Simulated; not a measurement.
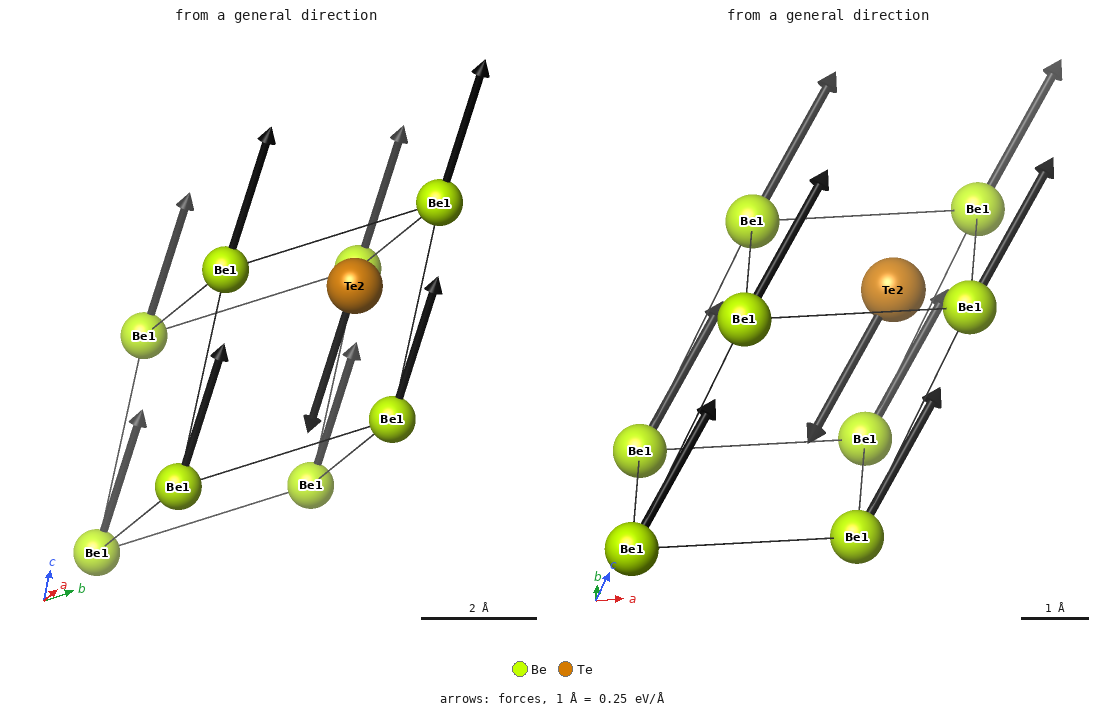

Drawn in the spheres-only manner and seen from two general directions. The parallelepiped is the simulation cell. The arrows are the computed forces on the atoms.

System: BeTe. Electronic-structure method: unnamed code, DFT PBE, scalar-relativistic, plane waves, PAW. Parameters: plane-wave cutoff 420 eV, an 8×8×8 mesh of k-points, Gaussian smearing of 0.05 eV, no spin polarisation.

### Would an optimiser stop at this geometry?

No. The atoms still feel forces of up to about 0.58 eV/Å, far above a usual threshold of 0.01 to 0.03 eV/Å.

### Identify the atom with the maximum force.

Be1 and Te2, about 0.58 eV/Å.

The structure comes from a structure as deposited in the Crystallography Open Database. The cell was then strained or its atoms displaced on purpose. It went into a calculation with the program.

Time and hardware: the PBE single point behind this (2 atoms in its input) took 8 s on one thread (processor not recorded). The program was a development build.
